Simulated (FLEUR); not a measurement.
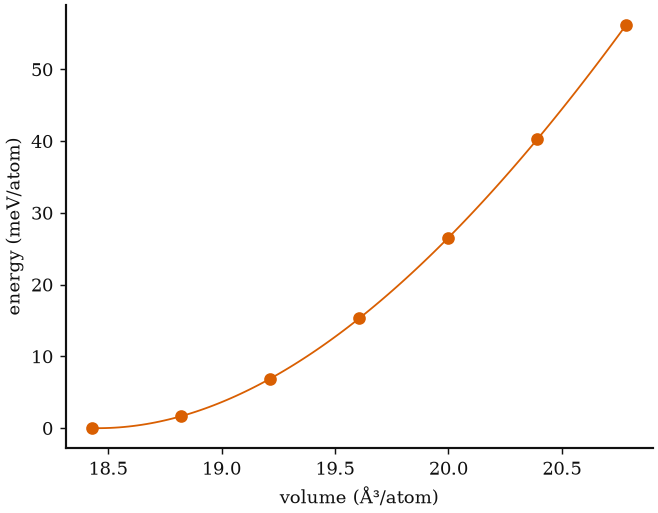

The figure shows the energy against volume for Ge, space group Cmmm (No. 65).

Cell as given: a = 2.952 Å, b = 2.952 Å, c = 2.698 Å, α = 90.00°, β = 90.00°, γ = 123.51°; 1 atom.

Calculation (FLEUR MaX-R8.1 (later development tree)): all-electron LAPW DFT, no spin polarisation; energies at scaled volumes of the given cell, shape and fractions fixed, counted from the fit's minimum, third-order Birch-Murnaghan fit. Level: PBEsol.

k mesh 11×11×10; occupations Fermi–Dirac; smearing width 0.05 eV; potentials all electron; program settings basis FLAPW, kmax 4.24 1/bohr.

The numbers behind the figure:

```
volume (Å³/atom)  energy (meV/atom)
           18.43               0.00
           18.82               1.68
           19.21               6.90
           19.61              15.29
           20.00              26.52
           20.39              40.24
           20.78              56.18
```

Caveats: the fit and the printed pressures may not fully agree, or the minimum may lie near the end of the range; the atomic fractions, and in a volume scan the shape, are frozen while scaling, which makes layered, chain and framework solids too stiff.
